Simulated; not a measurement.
System: Hg.

```yaml
crystal:
  lattice:
    - [-5.27271, 3.27150, 0.32530]
    - [-1.89597, -3.05716, 0.01787]
    - [2.17536, -1.28705, 8.28274]
  atoms:
    - { symbol: Hg, position: [0.27795, 0.50029, 0.33609] }
    - { symbol: Hg, position: [0.77795, 0.00029, 0.33609] }
    - { symbol: Hg, position: [0.72175, 0.50000, 0.66391] }
    - { symbol: Hg, position: [0.22175, 0.00000, 0.66391] }
    - { symbol: Hg, position: [0.49985, 0.50015, 0.00000] }
    - { symbol: Hg, position: [0.99985, 0.00015, 0.00000] }
```

Space group C2/m; a cell that goes back to a database of computed crystals (as listed there, or changed since), not necessarily the ambient phase.

All numbers below come from an electronic-structure code, DFT PBE, scalar-relativistic, plane waves, PAW.

What can the converged valence pseudo-density and electron localisation function tell about the bonding?

Hg–Hg (3.45 Å): the density is about 0.1 e/Å³ at the midpoint; the ELF is about 0.10 at the midpoint: no shared electron pair shows on this line.
Hg–Hg (3.51 Å): ρ is about 0.09 e/Å³ halfway; the ELF is about 0.10 at the midpoint (no localised pair shows between them).

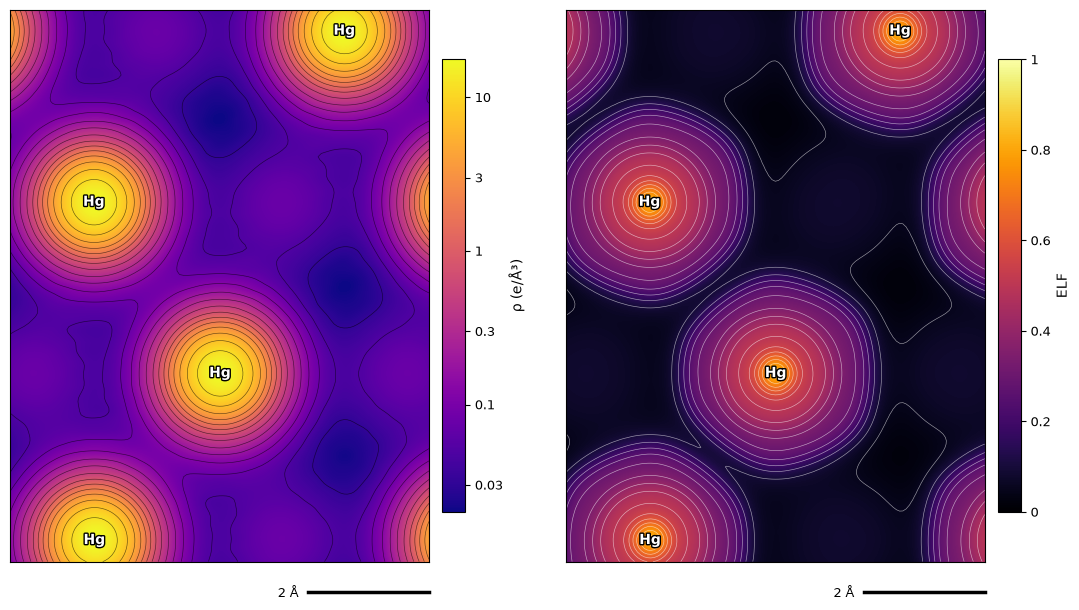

Computed valence pseudo-density and electron localisation function on the (010) plane of the conventional cell, in this order. 

The density is the valence pseudo-density of a PAW calculation; it isn't the true density close to the nuclei.

The PBE cell relaxation behind this (3 atoms in its input) took 32 s of wall time on 2 threads of Arm Neoverse V1, with a peak memory of 0.7 GiB. Launch command: `dft run input.yaml --threads 2 --pin off --max-ram 5120MiB --backend cpu --events-out ev --progress --plain --runs-dir out`. The host was shared with other jobs. The program was a development build.
